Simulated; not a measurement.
Read the following structure.

```xyz
8
Lattice="5.8902 0.0000 0.0000 -2.9451 5.1011 0.0000 0.0000 0.0000 4.6358" Properties=species:S:1:pos:R:3 pbc="T T T"
Cu   -1.5657    4.3047    3.4769
Cu    1.3794    0.7964    1.1590
Cu    2.9451    3.5083    1.1590
Cu    0.0000    1.5928    3.4769
Cu    1.5657    4.3047    3.4769
Cu    4.5108    0.7964    1.1590
Sn    0.0000    3.4007    1.1590
Sn    2.9451    1.7004    3.4769
```

**Describe what this structure looks like.**

The material is Cu$_{3}$Sn. Its lattice is primitive hexagonal, its space group P6_3/mmc (No. 194). In the cell are 6 Cu, 2 Sn, which makes 2 formula units.

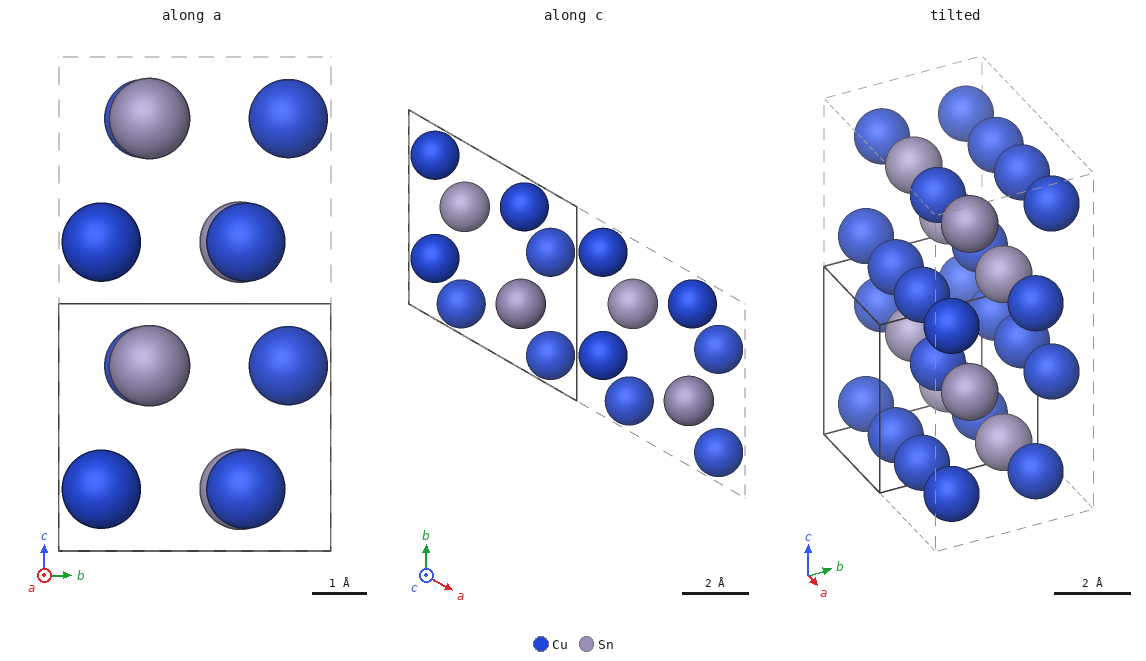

Drawn in the spheres-only manner and seen along the a axis, along the c axis and slightly off an axis. Solid lines give the conventional unit cell, repeated here 2×1×2 times. Colours: copper blue, tin purple.

The structure comes from a structure listed in the Materials Project. The cell was then strained or its atoms displaced on purpose. It was run through an electronic-structure code as a DFT input.

At this level of theory the run's own cell isn't at rest (stretched, at -17 GPa), so its distances can differ from those at equilibrium, the more so the softer the solid.

Run time: the PBEsol single point behind this (8 atoms in its input) needed 18 s on 2 threads of Intel Xeon 6975P-C (Granite Rapids), with a peak memory of 1.2 GiB. The command was `dft run input.yaml --threads 2 --pin off --max-ram 5120MiB --backend cpu --events-out ev --progress --plain --runs-dir out`. The host was shared, so the time is rough. The program was a development build.
